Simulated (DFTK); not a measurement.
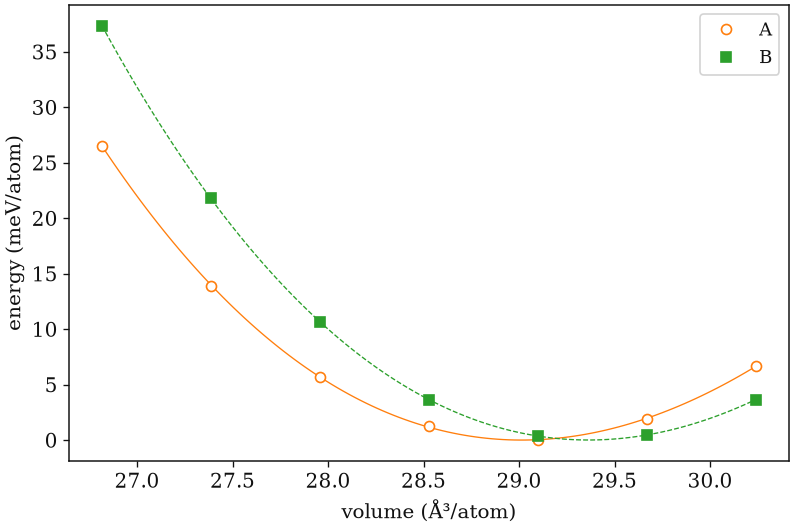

The figure compares two calculations of the energy against volume, each curve from its own zero. The first is for InAs, space group P6_3mc (No. 186).

The cell holds 4 atoms.

Calculation (DFTK 0.8.2): plane-wave DFT, no spin polarisation; energies at scaled volumes of the given cell, shape and fractions fixed, counted from the fit's minimum, third-order Birch-Murnaghan fit. Level: r2SCAN.

- k mesh: 4×4×2
- occupations: Fermi–Dirac
- smearing width: 0.05 eV
- potentials: cp2k.nc.sr.pbe.v0_1.largecore.gth
- wave cutoff: 707.5 eV

In the second, the level changes from r2SCAN to AM05. The second calculation uses wave cutoff 544.2277 eV and k mesh 5×5×3.

> Which of A and B is the second calculation, and what did the change do?

B. The equilibrium volume rises from 29.01 to 29.36 Å³/atom (+1.2 %) and the bulk modulus rises from 44.3 to 46.9 GPa (+5.9 %).

For r2SCAN, limits of the calculation: coarse k mesh; the atomic fractions, and in a volume scan the shape, are frozen while scaling, which makes layered, chain and framework solids too stiff.

For AM05, limits of the calculation: the atomic fractions, and in a volume scan the shape, are frozen while scaling, which makes layered, chain and framework solids too stiff.

V0 and the bulk modulus come from third-order Birch–Murnaghan fits.

Wall time of the runs with 4 atoms in the input: AM05 equation of state, 2.9 min; r2SCAN equation of state, 6.8 min. They ran on one thread of Intel Xeon 6975P-C (Granite Rapids). Launch command: `julia --threads=1 run.jl`. This isn't a like-for-like benchmark. The hosts were shared with other jobs.
